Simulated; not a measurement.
## Run report: Na4SiH4Cl4, single-point calculation (part 2 of 2)

The same run, continued: Na4SiH4Cl4 (slab, 26 atoms in the cell); DFT PBE+D3(BJ), scalar-relativistic, plane waves, PAW, no spin polarisation; cutoff 420 eV, 2×2×1 k-mesh, Gaussian smearing of 0.05 eV. The structure derives from an entry of the Crystallography Open Database. It belongs to a series of runs on one base structure; here: the whole at its places in the relaxed adsorbed structure.

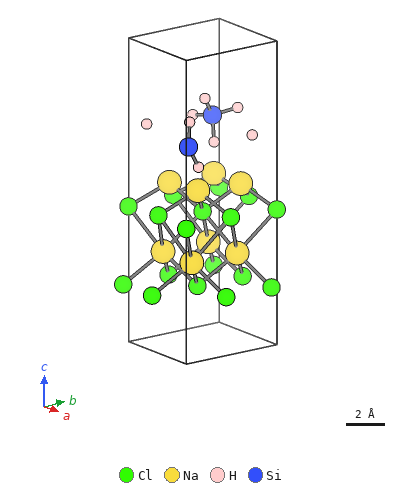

Figure 1. The input geometry (ball-and-stick view of the cell of the calculation, with the vacuum cut short, seen slightly off an axis; bonded neighbours outside the cell are drawn too).

Output, continued
```
--- Forces (eV/Å), atoms counted from 1 ---
  atom   1  Cl    -0.01492607    -0.00153142     1.05836213
  atom   2  Cl     0.00620439    -0.00178094     1.12182737
  atom   3  Cl     0.01446251    -0.00939632     1.05379829
  atom   4  Cl    -0.00867396     0.01332696     1.05941357
  atom   5  Na     0.00709786     0.01739344    -1.08650216
  atom   6  Na     0.01080068    -0.00857873    -1.08877495
  atom   7  Na    -0.01121132     0.00567644    -1.03811862
  atom   8  Na    -0.01315360    -0.01559608    -1.08413446
  atom   9  Cl     0.00249494    -0.00177335    -0.00279738
  atom  10  Cl    -0.00898952    -0.00248377    -0.00129461
  atom  11  Cl    -0.00343046     0.00921233    -0.00034488
  atom  12  Cl     0.00954854    -0.00340310     0.00101036
  atom  13  Na     0.00122382     0.00077676     0.00153353
  atom  14  Na     0.00200930    -0.00209917     0.00379106
  atom  15  Na    -0.00020587     0.00626256     0.00348314
  atom  16  Na     0.00157024    -0.00118185    -0.00441521
  atom  17  H      0.00133010    -0.01922169    -0.00094189
  atom  18  Si     0.00503493     0.02752479    -0.01736527
  atom  19  H      0.00604226    -0.00841050    -0.00199365
  atom  20  H     -0.01483455    -0.00172837     0.02466113
  atom  21  H      0.00479328    -0.00760003    -0.00379661
  atom  22  H      0.00081231     0.03103259    -0.00268817
  atom  23  Si     0.00669702    -0.01687686     0.02076898
  atom  24  H     -0.01127359    -0.00072620    -0.00237518
  atom  25  H      0.00316060    -0.00479229    -0.00353640
  atom  26  H      0.00344326    -0.00401144    -0.00965173
  max |Σ_I F_I| component: 8.16e-5 eV/Å
--- Band table (eV) ---
  k-point 0: bands = ["-55.2477", "-55.2385", "-55.2217", "-55.2065", "-52.6728", "-52.6464", "-52.6417", "-52.6412", "-27.1896", "-27.1821", "-27.1786", "-27.1743", "-27.1687", "-27.1595", "-27.1570", "-27.1548", "-27.1466", "-27.1385", "-27.1250", "-27.1227", "-24.5895", "-24.5887", "-24.5852", "-24.5674", "-24.5624", "-24.5592", "-24.5584", "-24.5560", "-24.5527", "-24.5525", "-24.5492", "-24.5482", "-18.3266", "-18.1257", "-18.0989", "-18.0827", "-14.3928", "-14.2061", "-14.1956", "-14.1940", "-13.8006", "-13.4885", "-8.9683", "-8.9008", "-8.7863", "-8.6542", "-8.6264", "-8.5189", "-7.4009", "-7.3891", "-7.3491", "-6.8843", "-6.5163", "-6.4771", "-6.4613", "-6.2580", "-6.2185", "-6.2174", "-5.9503", "-5.9420", "-3.2490", "-3.2480", "-3.2376", "-2.9804", "-2.5638", "-2.5429", "-2.5383", "-2.1468", "-2.1459", "-2.1421", "-2.1331", "-1.8545", "-1.8545", "-1.0602", "-0.7998", "-0.7602", "-0.3597", "-0.2112", "-0.0890", "0.0329", "0.5384", "0.5802", "0.7463", "0.7904", "1.1179", "1.4685", "1.6978", "1.7872", "2.0986", "2.2391", "2.4424", "2.6745", "2.7470", "2.8096", "2.9822", "3.0838", "3.1288", "3.2740"]
  k-point 1: bands = ["-55.2477", "-55.2385", "-55.2217", "-55.2065", "-52.6728", "-52.6464", "-52.6416", "-52.6413", "-27.1894", "-27.1797", "-27.1751", "-27.1714", "-27.1685", "-27.1601", "-27.1588", "-27.1542", "-27.1479", "-27.1406", "-27.1272", "-27.1245", "-24.5887", "-24.5871", "-24.5842", "-24.5649", "-24.5629", "-24.5577", "-24.5571", "-24.5560", "-24.5547", "-24.5530", "-24.5521", "-24.5511", "-18.2388", "-18.1971", "-18.1168", "-18.0866", "-14.3024", "-14.2931", "-14.2029", "-14.1947", "-13.7259", "-13.5724", "-8.9701", "-8.9036", "-8.8272", "-8.7213", "-8.5389", "-8.4633", "-7.1597", "-7.1186", "-6.8071", "-6.7232", "-6.6993", "-6.6827", "-6.5804", "-6.5256", "-6.4809", "-6.4687", "-6.1164", "-6.0689", "-3.0129", "-3.0035", "-2.8050", "-2.7861", "-2.5790", "-2.5782", "-2.5481", "-2.5331", "-2.4663", "-2.4604", "-2.0075", "-2.0012", "-1.5763", "-1.3093", "-0.8520", "-0.7455", "-0.4876", "-0.3500", "-0.2002", "0.1577", "0.4984", "0.7897", "1.0080", "1.2147", "1.3000", "1.4149", "1.6949", "1.9104", "2.0145", "2.1705", "2.2106", "2.3805", "2.4512", "2.6364", "2.6810", "2.9267", "3.1055", "3.2415"]
  k-point 2: bands = ["-55.2477", "-55.2385", "-55.2217", "-55.2065", "-52.6728", "-52.6464", "-52.6417", "-52.6412", "-27.1893", "-27.1800", "-27.1759", "-27.1700", "-27.1674", "-27.1618", "-27.1589", "-27.1551", "-27.1472", "-27.1398", "-27.1266", "-27.1255", "-24.5889", "-24.5869", "-24.5843", "-24.5625", "-24.5616", "-24.5598", "-24.5580", "-24.5568", "-24.5561", "-24.5532", "-24.5524", "-24.5488", "-18.2386", "-18.1976", "-18.1156", "-18.0874", "-14.3022", "-14.2934", "-14.2026", "-14.1950", "-13.6939", "-13.6070", "-8.9933", "-8.8644", "-8.8331", "-8.7429", "-8.5368", "-8.4415", "-7.1562", "-7.1181", "-6.8103", "-6.7139", "-6.7027", "-6.6798", "-6.5778", "-6.5263", "-6.4871", "-6.4696", "-6.1194", "-6.0710", "-3.0126", "-3.0042", "-2.8042", "-2.7864", "-2.5787", "-2.5786", "-2.5476", "-2.5332", "-2.4660", "-2.4606", "-2.0073", "-2.0014", "-1.5535", "-1.3602", "-0.9182", "-0.7441", "-0.6750", "-0.2376", "-0.0145", "0.0685", "0.2835", "0.6542", "1.0699", "1.2194", "1.3034", "1.5594", "1.8970", "1.9961", "2.0984", "2.1856", "2.3783", "2.3873", "2.5533", "2.5836", "2.7133", "2.8141", "3.1481", "3.1882"]
  k-point 3: bands = ["-55.2477", "-55.2385", "-55.2217", "-55.2065", "-52.6728", "-52.6464", "-52.6416", "-52.6413", "-27.1894", "-27.1806", "-27.1780", "-27.1707", "-27.1643", "-27.1590", "-27.1556", "-27.1537", "-27.1521", "-27.1432", "-27.1274", "-27.1232", "-24.5884", "-24.5879", "-24.5835", "-24.5651", "-24.5612", "-24.5595", "-24.5567", "-24.5555", "-24.5550", "-24.5543", "-24.5531", "-24.5492", "-18.2305", "-18.2109", "-18.1006", "-18.0972", "-14.3014", "-14.2944", "-14.2014", "-14.1960", "-13.7486", "-13.5462", "-9.0217", "-8.9160", "-8.8955", "-8.6705", "-8.5060", "-8.4056", "-7.1486", "-7.1126", "-6.8498", "-6.7534", "-6.6854", "-6.6239", "-6.5895", "-6.5222", "-6.5068", "-6.4641", "-6.0991", "-6.0740", "-3.0130", "-3.0028", "-2.8076", "-2.7859", "-2.5802", "-2.5777", "-2.5452", "-2.5364", "-2.4646", "-2.4617", "-2.0067", "-2.0020", "-1.8974", "-0.9168", "-0.8424", "-0.7456", "-0.5331", "-0.4053", "-0.1559", "0.1844", "0.4978", "0.8744", "1.0020", "1.0524", "1.3532", "1.5425", "1.6807", "1.7312", "1.9560", "2.2233", "2.2390", "2.3366", "2.4250", "2.7216", "2.8021", "2.9400", "3.0702", "3.1006"]
```

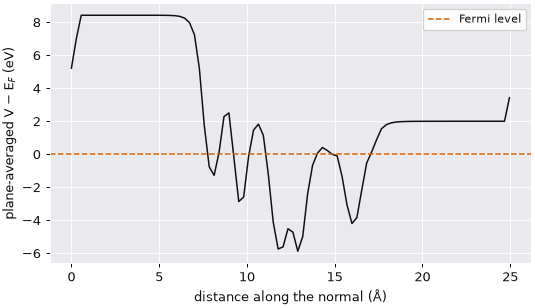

Figure 2. Plane average of the electrostatic potential energy of an electron across the cell, from the Fermi level. The vacuum level lies 2.00 eV above the Fermi level on the upper side and 8.43 eV on the lower.

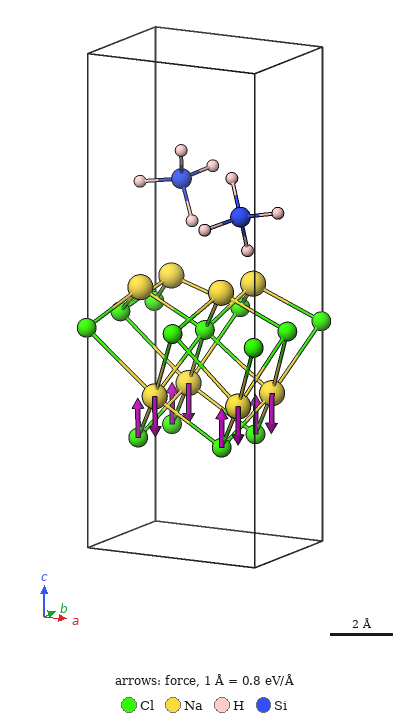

Figure 3. Forces on the atoms as pink arrows (ball-and-stick view of the cell of the calculation, with the vacuum cut short, seen slightly off an axis); the smallest are left out. The largest act on Cl2 (1.12 eV/Å); Na5, Na6 (1.09 eV/Å); Na8 (1.08 eV/Å); Cl1, Cl4 (1.06 eV/Å), among others. Atoms are counted from 1 in the order of the input and aren't labelled in the picture. The geometry is not a stationary point of this energy.

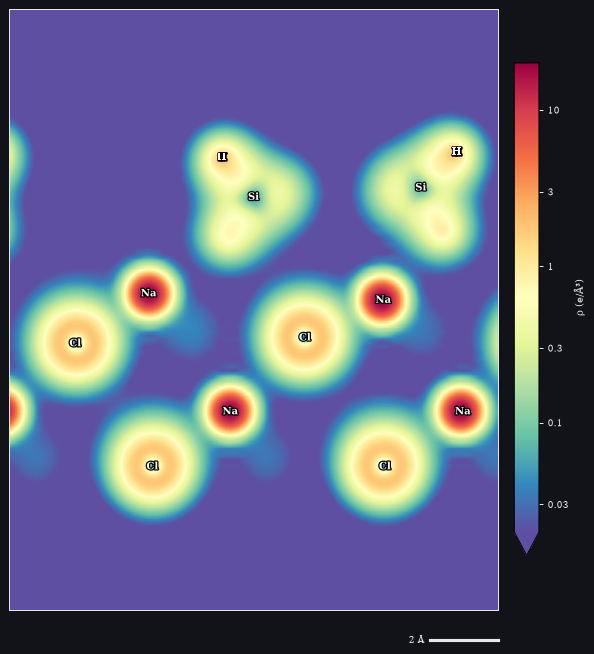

Figure 4. Valence electron density on the (110) plane of the calculation cell, a cut from vacuum to vacuum. Si–H (1.50 Å): the density is about 0.74 e/Å³ at the midpoint. Na–Cl (2.54 Å): the density is about 0.24 e/Å³ at the midpoint. Na–Cl (2.59 Å): ρ is about 0.22 e/Å³ halfway. Na–Cl (2.79 Å): ρ at the midpoint is about 0.16 e/Å³. The density dies away to nearly zero in the vacuum. The plotted fields are those of the smooth pseudo-waves, so they aren't physical inside the PAW spheres.

Summary

| quantity | value |
| --- | --- |
| outcome | converged |
| electrons treated | 144 |
| free energy | −21948.8169 eV |
| work function, top face | 2.00 eV |
| work function, bottom face | 8.43 eV |
| Fermi energy | −1.886 eV |
| gap on the k-point mesh | none (metallic) |
| work function (upper face) | 2.00 eV |
| largest force (length of the vector) | 1.122 eV/Å |
| hardware | 4 threads of Intel Xeon (Sapphire Rapids), 16 GiB of memory available, shared host |
| wall time | 11 s (CPU time 39 s) |
| peak memory | 2.8 GiB |
